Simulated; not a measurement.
# Single-point calculation of Sr3Ti2O7 (part 2 of 2)

Sr3Ti2O7 (I4/mmm, 48 atoms in the cell); DFT PBE, scalar-relativistic, plane waves, PAW, no spin polarisation; cutoff 420 eV, 2×2×1 k-mesh, Gaussian smearing of 0.05 eV. The structure derives from an entry of the Crystallography Open Database.

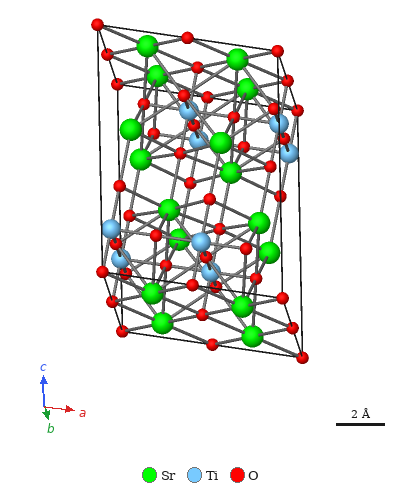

**Figure 1.** The input geometry (ball-and-stick view of the cell of the calculation, seen at an oblique angle). An atom can appear more than once, as a periodic image.

Log, continued
```
  k-point 0: bands = ["-46.7711", "-46.7703", "-46.7697", "-46.7697", "-46.7690", "-46.7690", "-46.7684", "-46.7677", "-23.3753", "-23.3503", "-23.3503", "-23.3402", "-23.3402", "-23.3247", "-23.2960", "-23.2953", "-23.2406", "-23.2212", "-23.2212", "-23.1606", "-23.1349", "-23.1337", "-23.1327", "-23.1316", "-23.1093", "-23.1093", "-23.0649", "-23.0649", "-23.0635", "-23.0623", "-23.0618", "-23.0611", "-23.0606", "-23.0600", "-23.0600", "-23.0591", "-23.0591", "-23.0580", "-23.0580", "-23.0253",
      "-23.0253", "-23.0219", "-23.0142", "-23.0128", "-8.2084", "-8.0548", "-8.0548", "-8.0137", "-7.6991", "-7.6991", "-7.1498", "-7.1498", "-7.1115", "-7.0948", "-7.0308", "-7.0097", "-6.9890", "-6.9873", "-6.9731", "-6.9731", "-6.9581", "-6.9581", "-6.9068", "-6.8800", "-6.7576", "-6.7576", "-6.6551", "-6.6551", "-6.5702", "-6.4615", "-6.4335", "-6.4080", "-5.6198", "-5.4921", "-5.4203", "-5.3882", "-5.3881", "-5.3784", "-5.2807", "-5.2807",
      "-5.2756", "-5.2756", "-5.2682", "-5.2680", "-5.2262", "-5.2262", "-5.2037", "-5.1780", "-5.1780", "-5.1481", "-5.1312", "-5.1312", "-5.1263", "-5.1263", "-5.0849", "-5.0565", "-4.9508", "-4.9356", "-4.9348", "-4.9348", "-4.8789", "-4.7124", "-4.6952", "-4.6952", "-4.6354", "-4.6354", "-4.6018", "-4.6018", "4.9391", "4.9415", "5.0119", "5.0866", "5.0866", "5.1263", "5.1263", "5.1367", "5.1367", "5.2934", "5.3030", "5.4660",
      "5.8082", "5.8082", "5.8266", "5.9293", "5.9474", "5.9582", "6.0017", "6.0017", "6.3592", "6.4044", "6.6247", "6.6247", "6.6254", "6.6254", "6.6385", "6.6385", "6.6424", "6.6424", "6.8488", "6.8928", "6.8928", "6.9145", "6.9145", "6.9453", "7.0322", "7.0322", "7.1657", "7.1657", "7.2067", "7.2067", "7.3207", "7.3207", "7.4721", "7.4725", "7.4894", "7.5583", "7.5789", "7.6083", "7.6083", "7.7058",
      "7.7058", "7.9551", "8.0293", "8.0296", "8.0533", "8.1649", "8.1724", "8.1724", "8.2200", "8.2200", "8.2534", "8.3886", "8.4027", "8.4029", "8.6163", "8.6163", "8.7198", "8.7198", "8.7808", "8.7808", "8.8581", "8.8583", "8.8968", "9.0777", "9.0970", "9.1178", "9.1181", "9.2707", "9.2707", "9.2975", "9.3422", "9.3802", "11.4282", "11.5199", "11.9556", "11.9564", "12.1938", "12.1938", "13.0819", "13.0819",
      "13.0990", "13.0998", "13.3448", "13.3448", "13.3516", "13.3516", "13.3647", "13.3647", "13.4711", "13.5693", "13.6196", "13.6196", "13.7282", "13.8704", "13.9205", "13.9294", "13.9354", "13.9393", "13.9917", "14.1037", "14.4071", "14.4071"]
  k-point 1: bands = ["-46.7704", "-46.7704", "-46.7697", "-46.7697", "-46.7691", "-46.7691", "-46.7683", "-46.7683", "-23.3614", "-23.3614", "-23.3263", "-23.3263", "-23.3241", "-23.3241", "-23.3192", "-23.3192", "-23.2370", "-23.2370", "-23.2026", "-23.2026", "-23.1193", "-23.1193", "-23.0972", "-23.0972", "-23.0953", "-23.0953", "-23.0880", "-23.0880", "-23.0842", "-23.0842", "-23.0707", "-23.0707", "-23.0630", "-23.0630", "-23.0613", "-23.0613", "-23.0596", "-23.0596", "-23.0295", "-23.0295",
      "-23.0236", "-23.0236", "-23.0187", "-23.0187", "-7.9862", "-7.9862", "-7.9312", "-7.9312", "-7.7157", "-7.7157", "-7.3665", "-7.3665", "-7.1279", "-7.1279", "-7.0130", "-7.0130", "-6.9971", "-6.9971", "-6.9955", "-6.9955", "-6.9079", "-6.9079", "-6.8504", "-6.8504", "-6.7108", "-6.7108", "-6.6605", "-6.6605", "-6.6142", "-6.6142", "-6.5899", "-6.5899", "-5.4443", "-5.4443", "-5.3919", "-5.3919", "-5.3460", "-5.3460", "-5.3419", "-5.3419",
      "-5.2606", "-5.2606", "-5.2512", "-5.2512", "-5.2318", "-5.2318", "-5.1796", "-5.1796", "-5.1523", "-5.1523", "-5.0598", "-5.0598", "-5.0458", "-5.0458", "-4.9910", "-4.9910", "-4.9027", "-4.9027", "-4.8836", "-4.8836", "-4.8186", "-4.8186", "-4.7924", "-4.7924", "-4.7685", "-4.7685", "-4.7247", "-4.7247", "5.0965", "5.0965", "5.1099", "5.1099", "5.4311", "5.4311", "5.6518", "5.6518", "5.6985", "5.6985", "5.7425", "5.7425",
      "5.7630", "5.7630", "5.9107", "5.9107", "6.0109", "6.0109", "6.0329", "6.0329", "6.0451", "6.0451", "6.2261", "6.2261", "6.3017", "6.3017", "6.3437", "6.3437", "6.5306", "6.5306", "6.6049", "6.6049", "6.6256", "6.6256", "6.7224", "6.7224", "7.0005", "7.0005", "7.1904", "7.1904", "7.2656", "7.2656", "7.3991", "7.3991", "7.5755", "7.5755", "7.7395", "7.7395", "7.7849", "7.7849", "7.7962", "7.7962",
      "7.8699", "7.8699", "7.9697", "7.9697", "7.9966", "7.9966", "8.0352", "8.0352", "8.1785", "8.1785", "8.4595", "8.4595", "8.5078", "8.5078", "8.5520", "8.5520", "8.6286", "8.6286", "8.6737", "8.6737", "8.7789", "8.7789", "8.8369", "8.8369", "8.8852", "8.8852", "8.9305", "8.9305", "9.0332", "9.0332", "9.2701", "9.2701", "12.0699", "12.0699", "12.4714", "12.4714", "12.5093", "12.5093", "12.5671", "12.5671",
      "12.8369", "12.8369", "13.0915", "13.0915", "13.2188", "13.2188", "13.3605", "13.3605", "13.4694", "13.4694", "13.5152", "13.5152", "13.6069", "13.6069", "13.7305", "13.7305", "14.3197", "14.3197", "14.6239", "14.6239", "14.8814", "14.8814"]
  k-point 2: bands = ["-46.7697", "-46.7697", "-46.7697", "-46.7697", "-46.7690", "-46.7690", "-46.7690", "-46.7690", "-23.3447", "-23.3447", "-23.3435", "-23.3435", "-23.3196", "-23.3196", "-23.3179", "-23.3179", "-23.2183", "-23.2183", "-23.2177", "-23.2177", "-23.0993", "-23.0993", "-23.0981", "-23.0981", "-23.0974", "-23.0974", "-23.0962", "-23.0962", "-23.0866", "-23.0866", "-23.0848", "-23.0848", "-23.0677", "-23.0677", "-23.0669", "-23.0669", "-23.0408", "-23.0408", "-23.0404", "-23.0404",
      "-23.0213", "-23.0213", "-23.0207", "-23.0207", "-7.8007", "-7.8007", "-7.7472", "-7.7472", "-7.7082", "-7.7082", "-7.6466", "-7.6466", "-7.0617", "-7.0617", "-7.0576", "-7.0576", "-6.9757", "-6.9757", "-6.9564", "-6.9564", "-6.9420", "-6.9420", "-6.9367", "-6.9367", "-6.7839", "-6.7839", "-6.7383", "-6.7383", "-6.5908", "-6.5908", "-6.5745", "-6.5745", "-5.4475", "-5.4475", "-5.3962", "-5.3962", "-5.3521", "-5.3521", "-5.3043", "-5.3043",
      "-5.2927", "-5.2927", "-5.2866", "-5.2866", "-5.2287", "-5.2287", "-5.2064", "-5.2064", "-5.0807", "-5.0807", "-5.0732", "-5.0732", "-5.0582", "-5.0582", "-5.0407", "-5.0407", "-4.9343", "-4.9343", "-4.8995", "-4.8995", "-4.8118", "-4.8118", "-4.7658", "-4.7658", "-4.7077", "-4.7077", "-4.7009", "-4.7009", "5.5079", "5.5079", "5.5148", "5.5148", "5.6118", "5.6118", "5.6896", "5.6896", "5.9067", "5.9067", "5.9167", "5.9167",
      "5.9515", "5.9515", "5.9980", "5.9980", "6.1205", "6.1205", "6.1211", "6.1211", "6.1872", "6.1872", "6.1916", "6.1916", "6.3040", "6.3040", "6.3196", "6.3196", "6.4357", "6.4357", "6.4553", "6.4553", "6.4912", "6.4912", "6.5609", "6.5609", "6.6272", "6.6272", "6.6382", "6.6382", "6.8552", "6.8552", "6.8625", "6.8625", "7.3097", "7.3097", "7.3606", "7.3606", "7.7925", "7.7925", "7.9002", "7.9002",
      "7.9757", "7.9757", "7.9894", "7.9894", "8.2547", "8.2547", "8.3853", "8.3853", "8.4476", "8.4476", "8.4826", "8.4826", "8.5395", "8.5395", "8.5658", "8.5658", "8.5741", "8.5741", "8.7034", "8.7034", "8.7295", "8.7295", "8.7321", "8.7321", "8.8986", "8.8986", "8.9246", "8.9246", "8.9897", "8.9897", "9.0182", "9.0182", "12.6545", "12.6545", "12.7126", "12.7126", "12.7263", "12.7263", "12.7381", "12.7381",
      "12.8921", "12.8921", "12.8932", "12.8932", "12.9947", "12.9947", "12.9954", "12.9954", "13.2625", "13.2625", "13.2796", "13.2796", "13.2996", "13.2996", "13.3954", "13.3954", "14.8641", "14.8641", "14.9641", "14.9641", "15.2079", "15.2079"]
```

Summary

```csv
quantity,value
outcome,converged
space group (tolerance 0.01 Å),I4/mmm (139)
electrons treated,384
free energy,−78494.6517 eV
Fermi energy,10.404 eV
gap on the k-point mesh,2.05 eV
largest force (length of the vector),1.063 eV/Å
hardware,"4 threads of Arm Neoverse V2, 24 GiB of memory available, shared host"
wall time,7.9 s (CPU time 31 s)
peak memory,2.1 GiB
```
